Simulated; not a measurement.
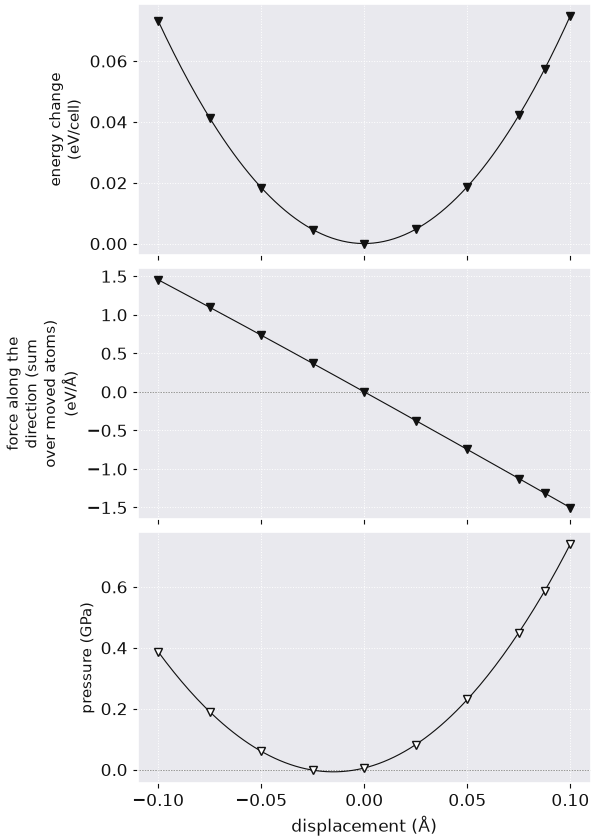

The figure shows the energy change, force along the direction (sum over moved atoms) and pressure against displacement for AlGaN₂, space group P3m1 (No. 156).

Cell as given: a = 3.172 Å, b = 3.172 Å, c = 5.143 Å, α = 90.00°, β = 90.00°, γ = 120.00°; 4 atoms.

Method: one atom of a crystal moved along a line, all else fixed, by plane-wave density functional theory with PAW datasets, free energies less that of the undisturbed cell, pressure positive in compression; scalar-relativistic. Level: PBE, no spin polarisation.

```csv
setting,value
wave cutoff,420 eV
k mesh,12×12×6
occupations,Gaussian
smearing width,0.05 eV
k shift,"(0, 0, 0) (mesh steps)"
start,relaxed
moved atom,2
direction,"(0.5774, 0.5774, 0.5774) (Cartesian unit vector)"
```

Give the values behind the plot as a table.

| displacement (Å) | energy change (eV/cell) | force along the direction (sum over moved atoms) (eV/Å) | pressure (GPa) |
| --- | --- | --- | --- |
| −0.1000 | 0.0732 | 1.45 | 0.387 |
| −0.0750 | 0.0413 | 1.10 | 0.190 |
| −0.0500 | 0.0184 | 0.73 | 0.060 |
| −0.0250 | 0.0046 | 0.37 | −0.002 |
| 0.0000 | 0.0000 | 0.00 | 0.005 |
| 0.0250 | 0.0047 | −0.37 | 0.082 |
| 0.0500 | 0.0187 | −0.75 | 0.230 |
| 0.0750 | 0.0421 | −1.12 | 0.450 |
| 0.0875 | 0.0573 | −1.31 | 0.586 |
| 0.1000 | 0.0749 | −1.50 | 0.741 |

Timing: 10 of the runs behind this (PBE single point; inputs of 4 atoms) needed 4.8 to 19 s of wall time each (median 14 s), on one thread of Intel Xeon 6975P-C (Granite Rapids). Launch command: `dft run input.yaml --threads 1 --pin off --max-ram 2560MiB --backend cpu --events-out ev --progress --plain --runs-dir out`. The hosts were shared with other jobs. The program was a development build.
